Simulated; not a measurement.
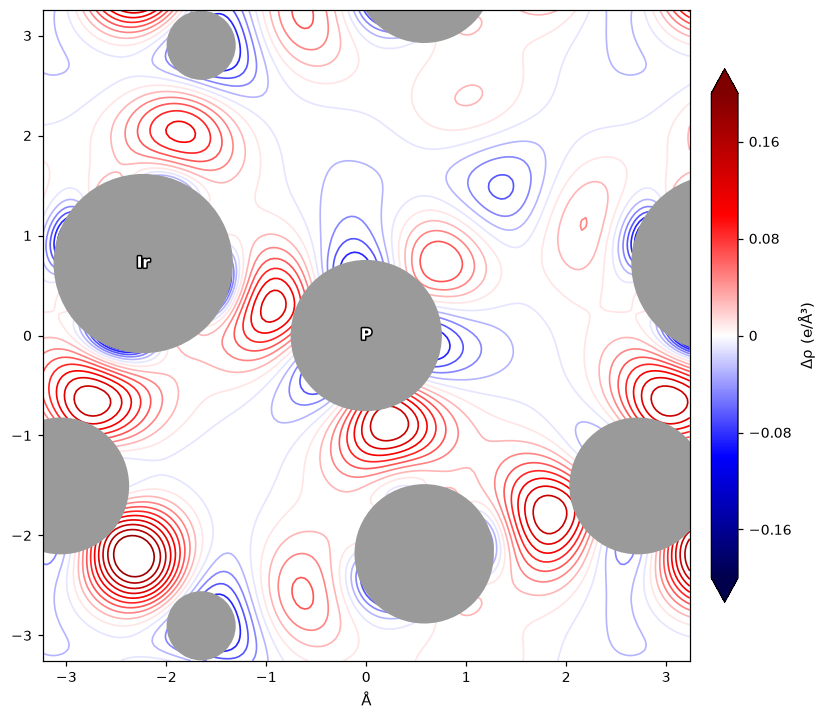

*P2Ir. Density of the crystal less the sum of free-atom densities: a map on the (001) plane of the conventional cell, with grey discs over the atomic cores. Cores are masked to 0.8 Å (P) and 0.9 Å (Ir).*

Space group P2_1/c; the calculation finds a residual pressure of about 3 GPa at this fixed cell. The cell comes from a database of computed structures, not from a measurement.

These are results of DFT PBE, scalar-relativistic, plane waves, PAW, not measurements.

In a PAW calculation such maps are meaningful between the atoms, not at the nuclei.

Input file:

```
crystal:
  lattice:
    - [5.7723350975, 0.0, 0.0]
    - [0.0, 5.80673151, 0.0]
    - [-2.1284997265, 0.0, 5.4731408836]
  atoms:
    - { symbol: P, position: [0.1580067, 0.88188186, 0.87028772] }
    - { symbol: P, position: [0.8419933, 0.38188186, 0.62971228] }
    - { symbol: P, position: [0.8419933, 0.11811814, 0.12971228] }
    - { symbol: P, position: [0.1580067, 0.61811814, 0.37028772] }
    - { symbol: P, position: [0.33432299, 0.37720527, 0.18854639] }
    - { symbol: P, position: [0.66567701, 0.87720527, 0.31145361] }
    - { symbol: P, position: [0.66567701, 0.62279473, 0.81145361] }
    - { symbol: P, position: [0.33432299, 0.12279473, 0.68854639] }
    - { symbol: Ir, position: [0.27186641, 0.49883041, 0.79157869] }
    - { symbol: Ir, position: [0.72813359, 0.99883041, 0.70842131] }
    - { symbol: Ir, position: [0.72813359, 0.50116959, 0.20842131] }
    - { symbol: Ir, position: [0.27186641, 0.00116959, 0.29157869] }
basis:
  ecutwfc: 420
  fft_grid_basis: typed
kpoints:
  mp_grid: { grid: [6, 6, 6] }
hamiltonian:
  xc: pbe
  pseudopotentials: { kind: paw }
scf:
  occupations: { method: gaussian, width: 0.05 }
output:
  forces: true
  stress: true
  eigenvalues: true
  bader: true
  write_density: true
  volumetric_format: npy
  elf: true
```

Command:

```sh
dft run input.yaml --threads 4 --pin off --max-ram 8192MiB --backend cpu --events-out ev --progress --plain --runs-dir out
```

The picture shows the conventional cell (a = 5.77 Å, b = 5.81 Å, c = 5.87 Å, α = 90.00°, β = 111.25°, γ = 90.00°).

Where does charge go when the atoms form this crystal?

P–P (2.22 Å): Δρ is +0.23 e/Å³ at the midpoint, where it peaks: charge gathers in the bond, as in covalent bonding (this contact isn't in the plane drawn). Ir–P (2.33 Å): Δρ is +0.13 e/Å³ at the midpoint. Ir–Ir (2.87 Å): Δρ is +0.02 e/Å³ at the midpoint (this contact isn't in the plane drawn). Over the whole cell, outside the masked cores, the largest gain, 0.23 e/Å³, lies 1.1 Å from a phosphorus nucleus, and the largest loss lies at the edge of the masked core of P. The rearranged charge, half the integral of |Δρ|, is about 0.27 e an atom. Bader charges: P +0.06 and Ir −0.11 e.

The run took 89 s on 4 threads of Arm Neoverse N1, on a shared host, peak memory 1 GiB.
